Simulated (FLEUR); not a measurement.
**Energy of Lu along an even scaling of the cell**

System: Lu (1 atom in the cell).
Method: Kohn-Sham DFT of a periodic cell, PBE, all-electron, no spin polarisation (FLEUR MaX-R8.1 (later development tree)).

The 7 runs differ only in the geometry, by an even scaling of the cell at fixed fractional positions. The structure derives from a Materials Project entry.

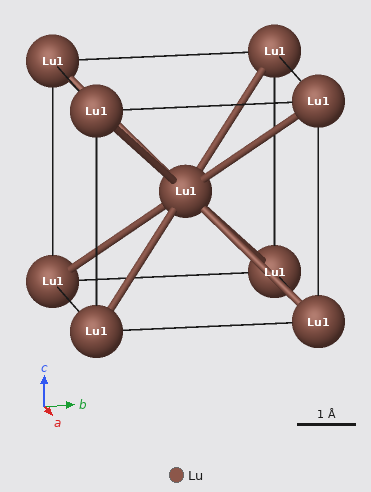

Figure 1. The structure of run 4 (ball-and-stick view of the cell 2 times as large as that of the calculation, set on its symmetry axes, seen slightly off an axis; atoms are numbered from 1 in the order of the input).

**Input of run 4**
```
<?xml version="1.0" encoding="UTF-8" standalone="no"?>
<fleurInput fleurInputVersion="0.39">
   <comment>
      Lu                                                                                                  
   </comment>
   <calculationSetup>
      <cutoffs Kmax="3.8" Gmax="11.8" GmaxXC="11.8" numbands="0"/>
      <scfLoop itmax="60" minDistance="0.00001" maxIterBroyd="15" imix="Anderson" alpha="0.05" precondParam="0.0" spinf="2.0" sdNocoIR="T"/>
      <coreElectrons ctail="T" frcor="F" kcrel="0" coretail_lmax="0"/>
      <xcFunctional name="pbe" relativisticCorrections="F"/>
      <magnetism jspins="1"/>
      <soc l_soc="F" theta="0.0" phi="0.0" spav="F"/>
      <expertModes spex="0" secvar="F"/>
      <geometryOptimization l_f="T" forcealpha="1.0" forcemix="BFGS" epsdisp="0.0005" epsforce="0.0002"/>
      <ldaU l_linMix="F" mixParam="0.05" spinf="1.0"/>
   </calculationSetup>
   <cell>
      <bzIntegration valenceElectrons="25.0" mode="hist" fermiSmearingEnergy="0.00183747">
         <kPointListSelection listName="default-1"/>
         <!-- k-points included here -->
         <xi:include xmlns:xi="http://www.w3.org/2001/XInclude" href="kpts.xml"> </xi:include>
      </bzIntegration>
      <!-- symmetry operations included here -->
      <xi:include xmlns:xi="http://www.w3.org/2001/XInclude" href="sym.xml"> </xi:include>
      <bulkLattice scale="1.0">
         <bravaisMatrix>
            <row-1>   -3.6927272537659341     3.6927272537659341     3.6927272537659341</row-1>
            <row-2>    3.6927272537659341    -3.6927272537659341     3.6927272537659341</row-2>
            <row-3>    3.6927272537659341     3.6927272537659341    -3.6927272537659341</row-3>
         </bravaisMatrix>
      </bulkLattice>
   </cell>
   <atomSpecies>
      <species name="Lutetium (Lu)" element="Lu" atomicNumber="71">
         <mtSphere radius="2.66" gridPoints="879" logIncrement="0.015"/>
         <atomicCutoffs lmax="11" lnonsphr="8"/>
         <electronConfig flipSpins="F">
            <coreConfig>(1s1/2) (2s1/2) (2p1/2) (2p3/2) (3s1/2) (3p1/2) (3p3/2) (4s1/2) (3d3/2) (3d5/2) (4p1/2) (4p3/2) (4d3/2) (4d5/2)</coreConfig>
            <valenceConfig>(5s1/2) (5p1/2) (5p3/2) (6s1/2) (4f5/2) (4f7/2) (5d3/2) (5d5/2)</valenceConfig>
            <stateOccupation state="(5d3/2)" spinUp="0.200000" spinDown="0.200000"/>
            <stateOccupation state="(5d5/2)" spinUp="0.300000" spinDown="0.300000"/>
         </electronConfig>
         <energyParameters s="6" p="6" d="5" f="4"/>
         <lo type="SCLO" l="0" n="5" eDeriv="0"/>
         <lo type="SCLO" l="1" n="5" eDeriv="0"/>
         <lo type="SCLO" l="2" n="5" eDeriv="2"/>
         <lo type="SCLO" l="3" n="4" eDeriv="2"/>
      </species>
   </atomSpecies>
   <atomGroups>
      <atomGroup species="Lutetium (Lu)">
         <relPos label="                   1">.0000000000 .0000000000 .0000000000</relPos>
         <force calculate="T" relaxXYZ="TTT"/>
      </atomGroup>
   </atomGroups>
   <output dos="F" band="F" slice="F">
      <checks vchk="F" cdinf="F"/>
      <bandDOS minEnergy="-.5*Htr" maxEnergy="0.5*Htr" sigma="0.015" storeEVData="T"/>
      <vacuumDOS vacdos="F" integ="F" star="F" nstars="0" locx1="0.0" locy1="0.0" locx2="0.0" locy2="0.0" nstm="0" tworkf="0.0"/>
      <unfoldingBand unfoldBand="F" supercellX="1" supercellY="1" supercellZ="1"/>
      <plotting iplot="0" polar="F">
         <plot TwoD="T" vec1="  1.0  0.0  0.0" vec2="  0.0  1.0  0.0" vec3="  0.0  0.0  1.0" zero="  0.0  0.0  0.0" file="plot"/>
      </plotting>
      <chargeDensitySlicing numkpt="0" minEigenval="0.0" maxEigenval="0.0" nnne="0" pallst="F"/>
      <specialOutput eonly="F"/>
      <moessbauerParams electricFieldGradient="T" isomerShift="T" coreHyperfine="T" valenceHyperfine="T"/>
      <magneticCircularDichroism mcd="F" energyLo="-10.0" energyUp="0.0"/>
   </output>
  <!-- We include the file relax.xml here to enable relaxations (see documentation) -->
  <xi:include xmlns:xi="http://www.w3.org/2001/XInclude" href="relax.xml"> <xi:fallback/> </xi:include>
</fleurInput>
```

Command:
```bash
inpgen -f crystal.txt -profile fastHighL; fleur_MPI
```

Lattice vectors (Å) and fractional positions of run 4:
```
  -1.954107    1.954107    1.954107
   1.954107   -1.954107    1.954107
   1.954107    1.954107   -1.954107
Lu  0.000000  0.000000  0.000000
```

Run 5 has the same physical settings and fractional positions; its lattice vectors (Å) are:
```
  -1.967049    1.967049    1.967049
   1.967049   -1.967049    1.967049
   1.967049    1.967049   -1.967049
```

**Results, with one run withheld**

| run | volume per atom (Å³) | free energy per atom, from the lowest run given (meV) |
| --- | --- | --- |
| 1 | 28.056 | 10.95 |
| 2 | 28.653 | 3.77 |
| 3 | 29.250 | 0.13 |
| 4 | 29.847 | 0.00 |
| 5 | 30.444 | ? |
| 6 | 31.041 | 9.08 |
| 7 | 31.638 | 17.46 |

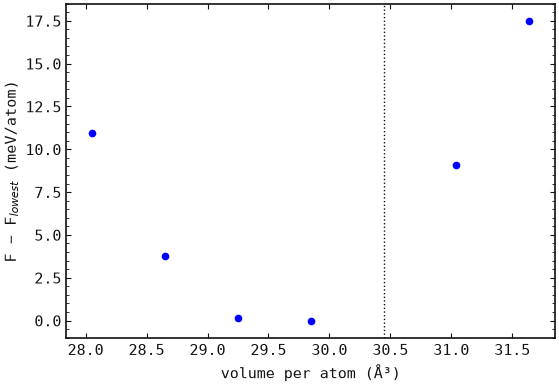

Figure 2. Free energy per atom of the runs given; the dotted line marks run 5.

Fit the runs given and predict run 5.

A cubic polynomial in V^(−2/3) (the Birch–Murnaghan form), fitted to the 6 runs given, misses them by at most 0.09 meV per atom. With x = V^(−2/3) − 0.10426 Å⁻², it reads F = −0.2069 − 549.96 x + 8.2614e+05 x² − 1.5797e+06 x³ (meV per atom). At run 5 it gives 3.11 meV per atom, and the run itself gives 3.15. The fit has its minimum at 29.563 Å³ per atom, where V d²F/dV² gives 43.5 GPa: the bulk modulus at this level, since symmetry fixes the shape and the positions.

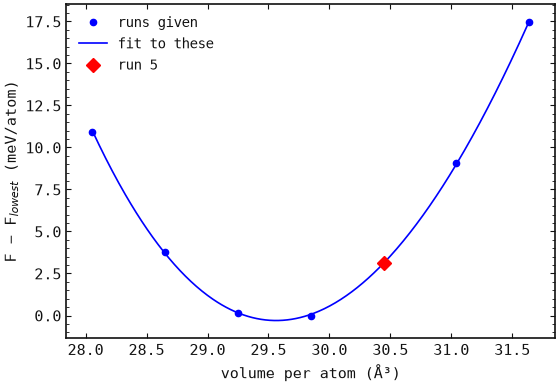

Figure 3. The fit and the withheld run.

**Output (run 5)**
```
Welcome to FLEUR        (www.flapw.de)
      MaX-Release 8.1          (www.max-centre.eu)

 ========== k-point set info ==========
 Selected k-point list: default-1
 k-point list type: mesh
 10 x 10 x 10
 Number of k points: 47

 ------------Calculation Setup---------------------------
 Number of MPI-tasks      :            1
 Number of PE/node        :            1
 Number of OMP-threads    :            1
 Most efficient MPI parallelization for:
           1          47
 Additional eigenvalue parallelization possible
 Number of basis functions:          229
 Approximate size of matrices (H+S) per k-point:         0.001 GB
 --------------------------------------------------------

 Iteration:     1   Distance:       6.72163730 me/bohr^3

 Iteration:     2   Distance:       5.99350115 me/bohr^3

 Iteration:     3   Distance:       3.70908571 me/bohr^3

 Iteration:     4   Distance:       0.98088421 me/bohr^3

 Iteration:     5   Distance:       1.02394541 me/bohr^3

 Iteration:     6   Distance:       0.41627013 me/bohr^3

 Iteration:     7   Distance:       0.42510151 me/bohr^3

 Iteration:     8   Distance:       0.04245461 me/bohr^3

 Iteration:     9   Distance:       0.02946140 me/bohr^3

 Iteration:    10   Distance:       0.00275303 me/bohr^3

 Iteration:    11   Distance:       0.00011811 me/bohr^3

 Iteration:    12   Distance:       0.00013167 me/bohr^3

 Iteration:    13   Distance:       0.00001087 me/bohr^3

 Iteration:    14   Distance:       0.00000441 me/bohr^3

 ********************************************************************
 Run finished successfully
 Stop message:
   all done
 ********************************************************************
```

Wall times: PBE equation of state (6 runs), 13 to 19 s each; PBE single point, 29 s. They ran on one thread of Arm Neoverse V1. Each time covers all that its run computed. The hosts were shared with other jobs.
